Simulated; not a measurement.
Structure data:

```cif
data_structure
_symmetry_space_group_name_H-M 'P 1'
_symmetry_Int_Tables_number 1
_cell_length_a 3.0041
_cell_length_b 3.0722
_cell_length_c 16.0332
_cell_angle_alpha 88.082
_cell_angle_beta 88.639
_cell_angle_gamma 63.869
_cell_volume 132.77
loop_
_atom_site_label
_atom_site_type_symbol
_atom_site_symmetry_multiplicity
_atom_site_Wyckoff_symbol
_atom_site_fract_x
_atom_site_fract_y
_atom_site_fract_z
_atom_site_occupancy
W1 W 1 a 0.68390 0.16436 0.49810 1
S1 S 1 a 0.32634 0.76143 0.59560 1
S2 S 1 a 0.32309 0.90945 0.40440 1
```

Characterise the structure given above.

Answer. The compound is WS$_{2}$. One cell contains 1 W, 2 S, 3 atoms in all. W bonds to six S in a distorted trigonal prismatic arrangement at 2.22 to 2.52 Å. Each S has three W in a trigonal pyramidal arrangement at 2.22 to 2.52 Å. Some metal-metal contacts may not be counted. The contacts within bonding distance build WS2 layers parallel to (001).

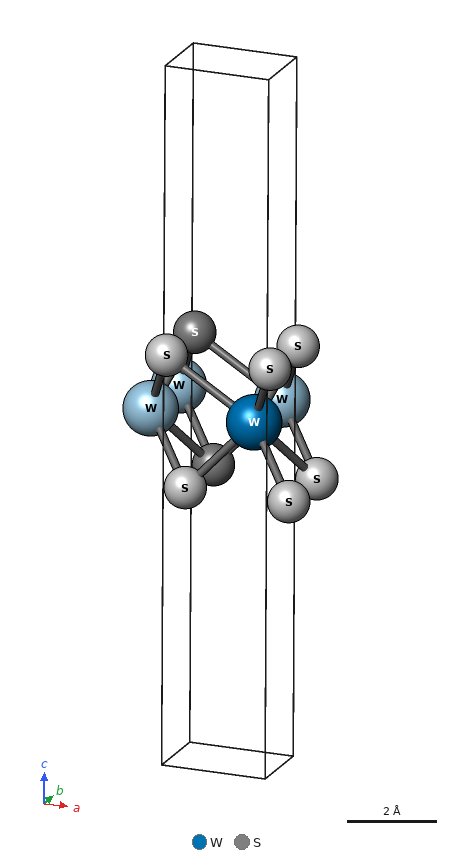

The image is a ball-and-stick drawing of a crystal, viewed slightly off an axis. The wireframe shows the cell (the run's own, in a reduced setting). The first bonded neighbours in the surrounding cells are also shown, in fainter colours. Colours: tungsten blue, sulfur grey.

The structure comes from a structure listed in the Materials Project. The cell was then strained or its atoms displaced on purpose. It was run through an electronic-structure code as a DFT input.

At this level of theory the cell isn't at rest (compressed, at 7 GPa and force components up to 2.6 eV/Å), so its distances can differ from those at equilibrium, the more so the softer the solid.

Timing: the r2SCAN single point behind this (3 atoms in its input) took 4.3 s of wall time on one thread of AMD EPYC 9R45 (Zen 5), with a peak memory of 0.56 GiB. Command: `dft run input.yaml --threads 1 --pin off --max-ram 2560MiB --backend cpu --events-out ev --progress --plain --runs-dir out`. The host was shared, and the program was a development build.
